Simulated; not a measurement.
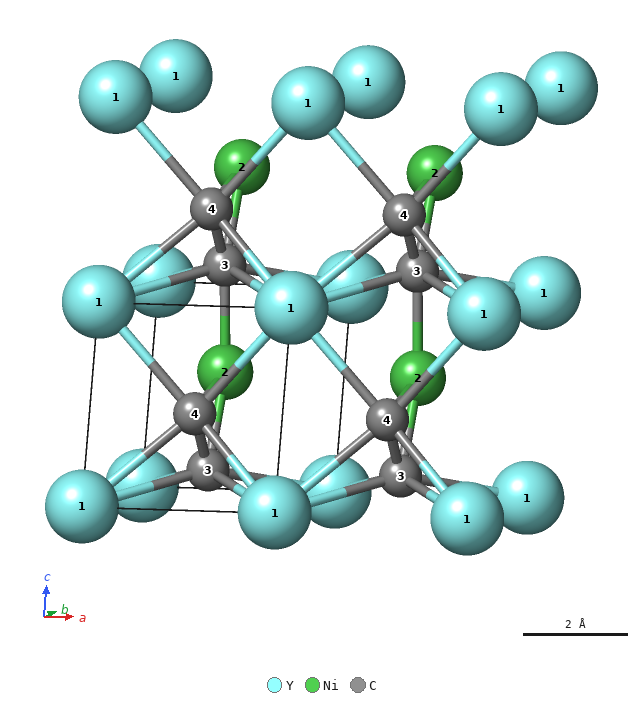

Fig. 1: The input geometry (ball-and-stick view of the cell of the calculation, repeated 2 × 1 × 2, seen slightly off an axis; atoms are numbered from 1 in the order of the input).

YNiC2: single-point calculation (part 1 of 2)

The run: single-point calculation of YNiC2 (4 atoms in the cell). Method and program: DFT, LDA, PAW with the program's default frozen-core files, scalar-relativistic, spin-polarised.

The structure derives from a Materials Project entry. Its volume is 1.25 times that of the source entry. It belongs to a series of runs on one base structure; here: volume scaled by 1.25, PAW files. Figures and captions count atoms from 1; the log counts them from 0 in places.

The program's output:
```
Engine: dft, aarch64-unknown-linux-gnu
Pseudopotentials: kind: paw
Pseudopotential: Y, paw, valence charge 11, recommended cutoff 420 eV (normal), Y.paw
Pseudopotential: Ni, paw, valence charge 18, recommended cutoff 420 eV (normal), Ni.paw
Pseudopotential: C, paw, valence charge 4, recommended cutoff 420 eV (normal), C.paw
Functional definition: SPW92
  exchange = slater_x
  correlation = pw_c
Crystal: 4 atoms, lattice volume = 60.555 Å³
Basis set: ecut = 420 eV, 1203 PW (Γ)
Bands: 24, of which v1, the nominal top of the filled ones, is band 19 counted from 1 (18 counted from 0)
Symmetry: 4 space group operations
Space group: Amm2 (ITA 38), of the structure as read, at distance tolerance 3.9e-5 Å
Magnetic group: BNS 38.187 (UNI 285), of the structure as read, at distance tolerance 3.9e-5 Å
k-points: 125 of 729 (time reversal used)
Non-local potential: Y, projectors of the file, l = 0: 3, l = 1: 2, l = 2: 2, l = 3: 1
Non-local potential: Ni, projectors of the file, l = 0: 3, l = 1: 2, l = 2: 3, l = 3: 1
Non-local potential: C, projectors of the file, l = 0: 2, l = 1: 2, l = 2: 1
PAW form: soft (Blöchl's): semilocal exchange-correlation on the pseudo side does not see the compensation charge
PAW frozen core: Y, regenerated for the run's functional, and the local potential with it (the file was generated under x = pbe(κ = 0.804, μ = 0.2195149727645171), c = pbe(β = 0.06672455060314922))
PAW frozen core: Ni, regenerated for the run's functional, and the local potential with it (the file was generated under x = pbe(κ = 0.804, μ = 0.2195149727645171), c = pbe(β = 0.06672455060314922))
PAW frozen core: C, regenerated for the run's functional, and the local potential with it (the file was generated under x = pbe(κ = 0.804, μ = 0.2195149727645171), c = pbe(β = 0.06672455060314922))
PAW one-centre angular grid: Y, 590 points (default); XC on 64 Gauss nodes
PAW one-centre angular grid: Ni, 590 points (default); XC on 64 Gauss nodes
PAW one-centre angular grid: C, 110 points (default); XC on 64 Gauss nodes
Initial density: superposition of atomic densities (chi_scale 0.1, normalization cell, long waves kept (reshape's long-wave potential 0.00 eV rms))
Starting moments: Σ|m| = 2.1 μB on 2 of 4 sites
Initial wavefunctions: pseudopotential atomic-orbital guess
Functional: x = slater, c = lda
iter 1 solved again at ethr=2.49e-3 eV; its pass at ethr=3.10e-3 eV (dr2=9.22e-1 eV) is discarded
SCF iter   1: F=—  HF=-10004.749263 eV  |F-HF|=—  |Δ(HF+E_count)|=         —  Δρ=6.40e-2 (↑6.40e-2 ↓6.10e-2)  dr2=9.24e-1  dr2_m=1.87e0  M=0.418 μB ∫|m|=0.610 μB  β_m=0.30  ethr=2.49e-3  ⟨swp⟩=1.0  Hψ=29694  notcnv=0
preconditioner: auto → Kerker (q_TF=auto, 2.513 Å⁻¹)  [metal: Δε(μ)=0.010 eV  Ē_g=11.315 eV  σ=0.100 eV  W_gap=0.02  n_scr=16 (ndim 8)  ℏωp=24.8 eV  f_vac=0.000  D(μ)=1.50/eV (n_scr^D=8)]
spin=Collinear: Kerker preconditioning applied to the charge; magnetization (m = ρ↑ − ρ↓) channel mixes plain (no charge-response kernel on spin).
SCF iter   2: F=—  HF=-10004.815356 eV  |F-HF|=—  |Δ(HF+E_count)|=   6.61e-2  Δρ=5.95e-2 (↑4.15e-2 ↓5.95e-2)  dr2=7.50e-1  dr2_m=1.27e0  M=0.324 μB ∫|m|=0.480 μB  β_m=0.30  ethr=2.49e-3  ⟨swp⟩=1.8  Hψ=6663  notcnv=0
SCF iter   3: F=—  HF=-10004.848535 eV  |F-HF|=—  |Δ(HF+E_count)|=   3.32e-2  Δρ=4.16e-2 (↑4.16e-2 ↓3.56e-2)  dr2=3.11e-1  dr2_m=7.36e-1  M=0.275 μB ∫|m|=0.427 μB  β_m=0.30  ethr=2.03e-3  ⟨swp⟩=2.0  Hψ=8269  notcnv=0
SCF iter   4: F=—  HF=-10004.809553 eV  |F-HF|=—  |Δ(HF+E_count)|=   3.90e-2  Δρ=2.98e-2 (↑2.93e-2 ↓2.98e-2)  dr2=3.96e-2  dr2_m=4.76e-1  M=0.227 μB ∫|m|=0.358 μB  β_m=0.30  ethr=8.41e-4  ⟨swp⟩=2.0  Hψ=10918  notcnv=0
SCF iter   5: F=—  HF=-10004.835425 eV  |F-HF|=—  |Δ(HF+E_count)|=   2.59e-2  Δρ=2.45e-2 (↑2.28e-2 ↓2.45e-2)  dr2=8.56e-3  dr2_m=3.10e-1  M=0.182 μB ∫|m|=0.301 μB  β_m=0.30  ethr=1.07e-4  ⟨swp⟩=2.1  Hψ=10132  notcnv=0
SCF iter   6: F=—  HF=-10004.854728 eV  |F-HF|=—  |Δ(HF+E_count)|=   1.93e-2  Δρ=2.11e-2 (↑2.11e-2 ↓1.70e-2)  dr2=1.07e-2  dr2_m=2.00e-1  M=0.149 μB ∫|m|=0.258 μB  β_m=0.30  ethr=2.31e-5  ⟨swp⟩=1.6  Hψ=7428  notcnv=0
SCF iter   7: F=—  HF=-10004.866229 eV  |F-HF|=—  |Δ(HF+E_count)|=   1.15e-2  Δρ=1.60e-2 (↑1.54e-2 ↓1.60e-2)  dr2=3.39e-4  dr2_m=1.37e-1  M=0.120 μB ∫|m|=0.214 μB  β_m=0.30  ethr=2.31e-5  ⟨swp⟩=1.5  Hψ=6793  notcnv=0
SCF iter   8: F=—  HF=-10004.874431 eV  |F-HF|=—  |Δ(HF+E_count)|=   8.20e-3  Δρ=1.33e-2 (↑1.25e-2 ↓1.33e-2)  dr2=3.32e-4  dr2_m=9.21e-2  M=0.098 μB ∫|m|=0.179 μB  β_m=0.30  ethr=9.17e-7  ⟨swp⟩=2.0  Hψ=9403  notcnv=0
SCF iter   9: F=—  HF=-10004.880064 eV  |F-HF|=—  |Δ(HF+E_count)|=   5.63e-3  Δρ=1.08e-2 (↑1.04e-2 ↓1.08e-2)  dr2=1.05e-4  dr2_m=6.24e-2  M=0.080 μB ∫|m|=0.150 μB  β_m=0.30  ethr=8.96e-7  ⟨swp⟩=2.0  Hψ=10543  notcnv=0
Mixer restart at iter 9: flushing history
spin-set hold released at iteration 9 (site moments contracting): the magnetisation degrees of freedom join the quasi-Newton model from the next iteration; the mixer history was flushed
SCF iter  10: F=—  HF=-10004.883703 eV  |F-HF|=—  |Δ(HF+E_count)|=   3.64e-3  Δρ=8.74e-3 (↑8.73e-3 ↓8.74e-3)  dr2=9.09e-6  dr2_m=4.23e-2  M=0.065 μB ∫|m|=0.126 μB  β_m=0.47  ethr=2.84e-7  ⟨swp⟩=2.0  Hψ=10636  notcnv=0
SCF iter  11: F=—  HF=-10004.891233 eV  |F-HF|=—  |Δ(HF+E_count)|=   7.53e-3  Δρ=4.37e-3 (↑9.92e-4 ↓4.37e-3)  dr2=5.13e-3  dr2_m=3.96e-3  M=0.018 μB ∫|m|=0.042 μB  β_m=0.44  ethr=2.46e-8  ⟨swp⟩=3.3  Hψ=14914  notcnv=0
SCF iter  12: F=—  HF=-10004.891516 eV  |F-HF|=—  |Δ(HF+E_count)|=   2.83e-4  Δρ=8.30e-4 (↑8.30e-4 ↓5.60e-4)  dr2=5.59e-4  dr2_m=1.08e-4  M=-0.001 μB ∫|m|=0.009 μB  β_m=0.60  ethr=2.46e-8  ⟨swp⟩=2.6  Hψ=13217  notcnv=0
SCF iter  13: F=—  HF=-10004.891554 eV  |F-HF|=—  |Δ(HF+E_count)|=   3.83e-5  Δρ=3.78e-4 (↑3.78e-4 ↓2.42e-4)  dr2=1.02e-4  dr2_m=2.55e-5  M=-0.001 μB ∫|m|=0.005 μB  β_m=0.80  ethr=2.46e-8  ⟨swp⟩=2.0  Hψ=9631  notcnv=0
SCF iter  14: F=—  HF=-10004.891570 eV  |F-HF|=—  |Δ(HF+E_count)|=   1.63e-5  Δρ=9.88e-5 (↑7.41e-5 ↓9.88e-5)  dr2=1.29e-5  dr2_m=2.38e-7  M=-0.000 μB ∫|m|=0.001 μB  β_m=0.90  ethr=2.46e-8  ⟨swp⟩=2.0  Hψ=9721  notcnv=0
SCF iter  15: F=—  HF=-10004.891570 eV  |F-HF|=—  |Δ(HF+E_count)|=   5.56e-7  Δρ=2.92e-5 (↑2.24e-5 ↓2.92e-5)  dr2=1.18e-6  dr2_m=1.15e-8  M=-0.000 μB ∫|m|=0.000 μB  β_m=0.71  ethr=2.46e-8  ⟨swp⟩=1.2  Hψ=6092  notcnv=0
iter 16 did not close the SCF: its close was put off for a magnetic moment that had not settled (scf_convergence_deferred on its scf_iter line)
SCF iter  16: F=-10004.891570 eV  HF=-10004.891570 eV  |F-HF|=2.13e-10  |Δ(HF+E_count)|=   1.02e-7  Δρ=1.77e-6 (↑1.77e-6 ↓9.42e-7)  dr2=2.24e-9  dr2_m=7.61e-10  M=-0.000 μB ∫|m|=0.000 μB  β_m=0.86  ethr=2.70e-10  ⟨swp⟩=6.1  Hψ=35776  notcnv=0
SCF iter  17: F=-10004.891570 eV  HF=-10004.891570 eV  |F-HF|=1.04e-9  |Δ(HF+E_count)|=   1.15e-9  Δρ=9.82e-7 (↑9.82e-7 ↓7.23e-7)  dr2=1.46e-9  dr2_m=3.65e-11  M=-0.000 μB ∫|m|=0.000 μB  ethr=6.05e-12  ⟨swp⟩=4.6  Hψ=30097  notcnv=0
WARN: the starting moments were not kept: the SCF closed with an absolute magnetisation of 1.0e-5 μB, where they sum to 2.1 μB in size (2 sites). That is at most 0.1 of that sum. Measured as dr2_m measures the in/out step, that magnetisation stands 1.6e-11 eV from none, at or under the dr2_threshold of 1.0e-7 eV: it is no larger than a step whose dr2_m would equal this threshold. The system may hold no moment; this SCF shows only that its start led to no more than that. To try another start: raise the starting moments (crystal.atoms[].spin, magnetization.per_species, magnetization.initial_magnetization, or on a non-collinear deck that types none of these the spinor_matrix: blocks that start its atoms; where the total moment is fixed, keep their sum and leave initial_magnetization as it is; typed ones take the place of any that the run laid by itself, positive ones on a crystal's lanthanoids without a Hubbard term where scf.initial_density.shell_occupations: [] is typed) or, if the notice of its spin-set hold's release reads "site moments contracting" or "site moments show no strong build", lengthen the hold (scf.mixing.spin_hold: { on: { confirm: 4 } }). Each may lead to a state that holds a moment. A second SCF, from the converged charge density, with the starting moments and any scf.initial_density.shell_occupations laid on it anew, would have followed, and was not run: the deck does not ask for one (magnetization.retry_lost_moments is false, the default). To let it run, set magnetization.retry_lost_moments: true and run the deck again, where that key's refused combinations let it; where memory then withholds it, that run's warning says so.
SCF 1 converged in 17 iterations: F = -10004.891570 eV  dr2 = 1.46e-9
  greatest PAW one-centre occupation: 1.001 electrons in one spin orbital (limit 2), on the Ni atom at site 1 (counted from 0), in its partial waves of l = 1
```

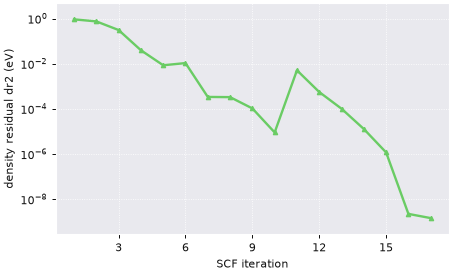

Fig. 2: Convergence of the self-consistent field: density residual dr2 against the SCF iteration. The residual comes down, with one marked jump up, by a factor of about 600, at step 11.

```
SCF converged after 17 iterations
Magnetization: -0.0000 μB (18.5000 up, 18.5000 down)
Absolute magnetization: 0.0000 μB (∫|ρ↑−ρ↓|, with the PAW one-centre terms)
Spin contamination: 0.0000 ħ² per cell (⟨S²⟩ above its minimum at these occupations)
Per-site moments (μB) at R_I (Å): [(-1.7981149420523225e-6, 1.1714769311103232), (1.8346053651451904e-6, 0.8566912395229032), (2.817574162706269e-7, 0.6084175423268766), (2.8175741638004833e-7, 0.6084175423268766)]
Free energy (F): -10004.891570 eV
Harris-Foulkes:  -10004.891570 eV  (|F-HF|=1.04e-9)
Internal energy: -10004.839120 eV  (E = F + TS)
E sigma→0 (E₀):  -10004.865345 eV
Entropy (-TS):   -0.052449 eV (-13.112 meV/atom)
Fermi energy:    10.360771 eV
--- Per-component energies (eV) ---
  E_band       = -520.832272
  E_kinetic    = 748.304427
  E_local      = -5647.887554  (includes V_loc(G=0)·N_el)
  E_nonlocal   = 746.425718
  E_hartree    = 2323.759927
  E_xc         = -346.024365
  E_vxc        = -419.267515  (∫ρ·V_xc dr)
  E_paw        = -4469.448290  (= ΣΔE_a)
  E_vpaw       = -595.930586  (= ΣTr[D̂ρ^β])
  E_aug_tail   = 0.000489  (compensation charges beyond the density's cutoff)
  E_ewald      = -3360.858844
  E_core_change = 0.889371  (= ΣΔE_core)
  E_smearing   = -0.052449  (= −TS)
  E_closure    = -0.000000  (closes the sum)
  Σ components = -10004.891570   (vs F -10004.891570, Δ=0.00e0)
--- Forces (eV/Å), atoms counted from 1 ---
  atom   1  Y      0.00000000     0.00000000     0.06761777
  atom   2  Ni     0.00000000     0.00000000    -0.00526560
  atom   3  C      0.00000000    -2.63871087    -0.03117659
  atom   4  C      0.00000000     2.63871087    -0.03117659
  max |Σ_I F_I| component: 1.00e-6 eV/Å
--- Stress (GPa, compression-positive) ---
      -21.423805       0.000000       0.000000
        0.000000     -41.966706       0.000000
        0.000000       0.000000     -31.966867
  P = ⅓ Tr σ = -31.7858 GPa (-317.858 kbar)
--- Band table (eV; the first three rows and the last of 250) ---
  k-point 0 ↑: bands = ["-92.3045", "-53.2954", "-53.2238", "-52.8649", "-32.8255", "-12.8080", "-12.7548", "-12.7282", "-3.9472", "2.8918", "4.5122", "6.0072", "6.9898", "7.6701", "8.3032", "8.5628", "8.6741", "9.3789", "10.5234", "10.8203", "12.0263", "13.0850", "13.1914", "13.2212"]
  k-point 1 ↑: bands = ["-92.3045", "-53.2954", "-53.2238", "-52.8649", "-32.8249", "-12.8065", "-12.7628", "-12.7342", "-3.8989", "2.7258", "4.6345", "6.0909", "6.9179", "7.7201", "8.3269", "8.4380", "8.5627", "9.2409", "10.6031", "11.0461", "11.9826", "13.0343", "13.1838", "13.3115"]
```

Cost: the run behind this (4 atoms in its input) took 38 s of wall time on 2 threads of Arm Neoverse V2, with a peak memory of 0.59 GiB. Command: `dft run input.yaml --threads 2 --pin off --max-ram 6144MiB --backend cpu --events-out ev --progress --plain --runs-dir out`. The host was shared, and the program was a development build.
